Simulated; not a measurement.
Ga$_{2}$AsP

Input

```
crystal:
  lattice:
    - [1.965109438, 1.134556463, 6.4172648725]
    - [-1.965109438, 1.134556463, 6.4172648725]
    - [0.0, -2.2691129261, 6.4172648725]
  atoms:
    - { symbol: Ga, position: [1.05480442, 0.94030698, 0.9975557] }
    - { symbol: Ga, position: [0.462642666, 0.542339414, 0.50249104] }
    - { symbol: P, position: [0.676704787, 0.573334773, 0.62501978] }
    - { symbol: As, position: [0.087373092, 0.162493848, 0.12493347] }
basis:
  ecutwfc: 420
kpoints:
  mp_grid: { grid: [12, 12, 12] }
hamiltonian:
  xc: pbesol
scf:
  occupations: { method: gaussian, width: 0.05 }
output:
  forces: true
  stress: true
  eigenvalues: true
  write_density: true
  write_potential: true
  elf: true
  volumetric_format: npy
```

Launched as:

```sh
dft run input.yaml --threads 2 --pin off --max-ram 5120MiB --backend cpu --events-out ev --progress --plain --runs-dir out
```

Below, planes, directions and counts refer to the conventional cell (a = 3.93 Å, b = 3.93 Å, c = 6.81 Å, α = 73.22°, β = 73.22°, γ = 60.00°).

Space group P1; a cell that goes back to a database of computed crystals (as listed there, or changed since), not necessarily the ambient phase.

Computed with DFT PBEsol, scalar-relativistic, plane waves, PAW.

The density is the valence pseudo-density of a PAW calculation; it isn't the true density close to the nuclei.

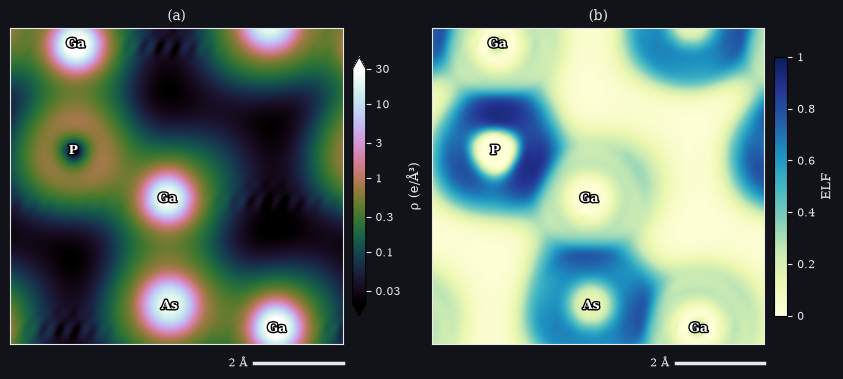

Figure 1. (a) valence charge density (pseudo); (b) ELF on the (11̄0) plane of the conventional cell.

Question: What does the map show?

Answer: Atoms in the plane: Ga, P and As. Ga–P (2.39 Å): ρ is about 0.52 e/Å³ halfway; the ELF peaks at about 0.90 in the valence shell of P, 0.9 Å from its nucleus, and is about 0.75 at the midpoint. Ga–As (2.42 Å): the density is about 0.52 e/Å³ at the midpoint; the ELF peaks at about 0.75 between the atoms, as expected for localised, covalent bonding. Ga–As (2.48 Å): the density is about 0.47 e/Å³ at the midpoint; the ELF peaks at about 0.80 between the atoms, as expected for a shared electron pair. Between the atoms the lowest density in this plane is 0.01 e/Å³.

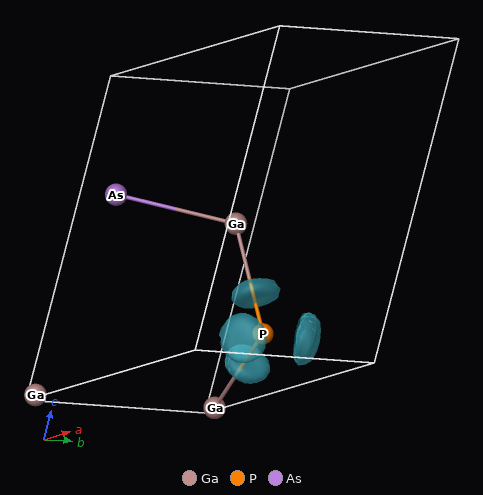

Figure 2. Isosurface of the ELF at 0.85 (cyan), seen at an oblique angle. Core shells and regions of very low density are left out. Sticks mark near contacts.

Question: Where are the electrons localised?

Answer: The ELF exceeds this value in four lobes of the valence shell of P pointing towards Ga (polar bonds), counted in one cell of 4 atoms. Regions shared between cells count once. Profiles from the grid: Ga–P (2.37 Å): the ELF peaks at about 0.90 in the valence shell of P, 0.9 Å from its nucleus, and is about 0.75 at the midpoint.

Question: Does the calculation give a band gap?

Answer: It is gapped, with a Kohn–Sham gap of 0.89 eV at the computed k-points, an upper bound to the gap of this method.

The PBEsol single point behind this (4 atoms in its input) took 60 s of wall time on 2 threads of Intel Xeon 6975P-C (Granite Rapids), with a peak memory of 1.7 GiB. The host was shared, and the program was a development build.
